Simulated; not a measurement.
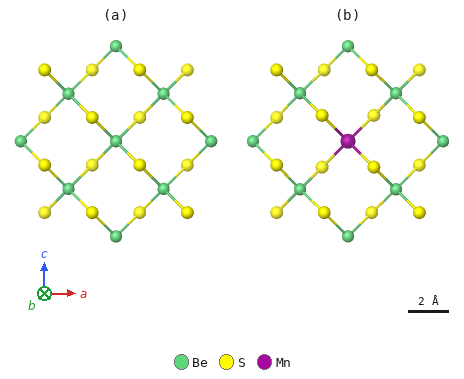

Left: perfect BeS. Right: the same region with one point defect, after relaxing the atoms in a supercell of 54 sites. A ball-and-stick model of the atoms within 6.0 Å of one point, in a slice 4.2 Å thick across the line of sight, seen along the b axis.

The calculation used DFT, PBE, plane-wave PAW, default files, scalar-relativistic. Set-up: plane-wave cutoff 420 eV; k-point mesh 2 × 2 × 2; occupations fermi dirac; smearing width 0.01 eV; collinear spin. The axes drawn are those of the host's conventional cell.

Question: Which defect is it?

Answer: A beryllium atom is replaced by manganese.

The charge state of the cell is 0.

Question: How does the lattice respond?

Answer: In the host the Be atom has 4 S at 2.10 Å; the Mn atom ends with 4 S at 2.28 Å. Of the host's atoms, a sulfur atom moves furthest from its site, by 0.18 Å. The cell's net moment is 5.00 μB. Relaxing the atoms from the host's sites lowers the energy by 1.13 eV.

The run behind this (54 atoms in its input) took 6.8 min (wall time) on one thread of Arm Neoverse V1. The command was `dft run input.yaml --threads 1 --pin off --max-ram 3072MiB --backend cpu --events-out ev --progress --plain --runs-dir out`. The machine was shared, and the program was a development build.
